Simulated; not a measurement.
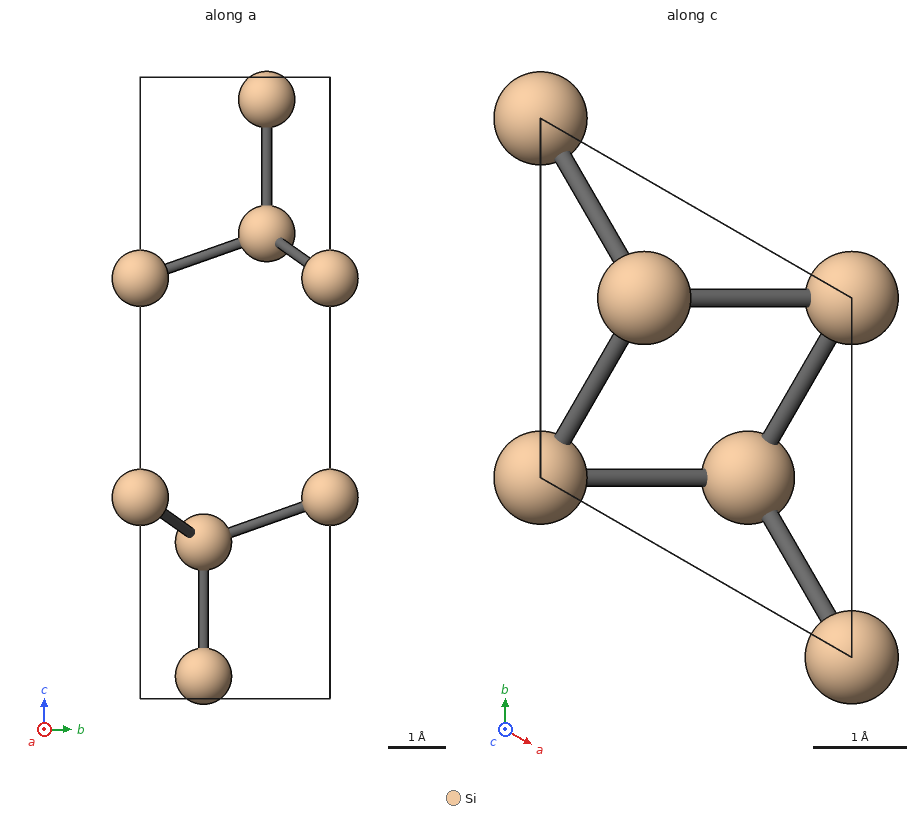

An orthographic ball-and-stick view of the structure, along the a axis and along the c axis. Atoms at the boundary of the conventional unit cell (the box) are drawn once for each face, edge or corner they touch.

Si, space group P-3m1 (No. 164), a = 3.87 Å, b = 3.87 Å, c = 10.97 Å, α = 90.00°, β = 90.00°, γ = 120.00°.

Computational set-up: DFT PBE, scalar-relativistic, plane waves, PAW, 420 eV cutoff, k-points about 0.23 Å⁻¹ apart, Gaussian smearing of 0.05 eV, no spin polarisation.

Question: What is the band gap, if any?

Answer: No gap: in this calculation bands cross the Fermi level.

Question: How far is the cell from zero pressure?

Answer: The computed pressure is -1.7 GPa (stretched: it would shrink).

Provenance: a measured structure from the Crystallography Open Database. The crystal was then opened or pressed together across a cut. The program was used for an electronic-structure calculation on it.

Cost: the PBE single point behind this (6 atoms in its input) took 2.1 s of wall time on 2 threads of Arm Neoverse V2, with a peak memory of 0.38 GiB. The host was shared, and the program was a development build.
